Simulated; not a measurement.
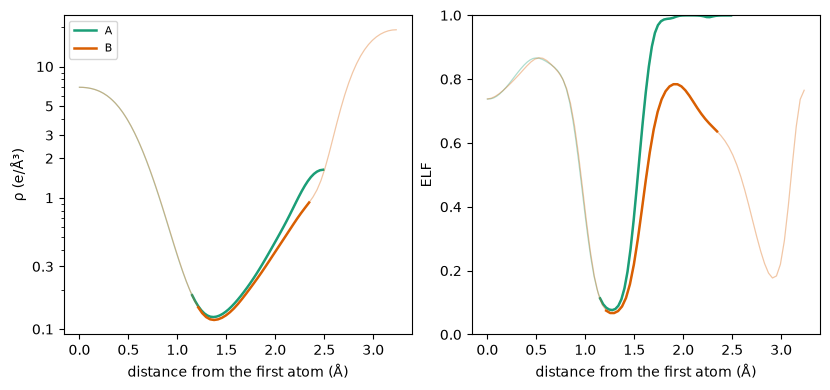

*CaHI. Valence electron density and ELF along straight lines between neighbouring atoms. Thin, pale parts lie inside the atomic spheres.*

Space group P4/nmm; not relaxed (largest force 0.8 eV/Å); computed pressure about −4 GPa in this cell.

The calculation used Kohn-Sham DFT of a periodic cell, LDA, built-in PAW.

The density is the valence pseudo-density of a PAW calculation; it isn't the true density close to the nuclei.

```
I Ca H
1.0
     4.07100    0.00000    0.00000
     0.00000    4.07100    0.00000
     0.00000    0.00000    8.94100
I Ca H
2 2 2
Cartesian
  2.0355 0.0000 2.9058
  0.0000 2.0355 6.0352
  2.0355 0.0000 7.5104
  0.0000 2.0355 1.4306
  2.0355 2.0355 0.0000
  0.0000 0.0000 0.0000
```

Which curve belongs to which contact (Ca–H and Ca–I)? The first atom named is at distance zero.

Answer. Curve A: Ca–H (2.49 Å): ρ at the midpoint is about 0.14 e/Å³; the ELF climbs to about 1 towards the hydrogen. Curve B: Ca–I (3.23 Å): ρ is about 0.15 e/Å³ halfway, with its minimum of 0.12 e/Å³ about 1.4 Å from Ca; the ELF peaks at about 0.80 in the valence shell of I, 1.3 Å from its nucleus, and drops to about 0.05 between the two atoms (an ionic contact with no shared pair).

Run time: a run of the LDA band structure behind this (6 atoms in its input) took 46 s of wall time on 2 threads of Intel Xeon at 2.5 GHz (Skylake/Cascade Lake), with a peak memory of 0.67 GiB. Command: `dft run input.yaml --threads 2 --pin off --max-ram 5632MiB --backend cpu --events-out ev --progress --plain --runs-dir out`. The host was shared with other jobs. The program was a development build.
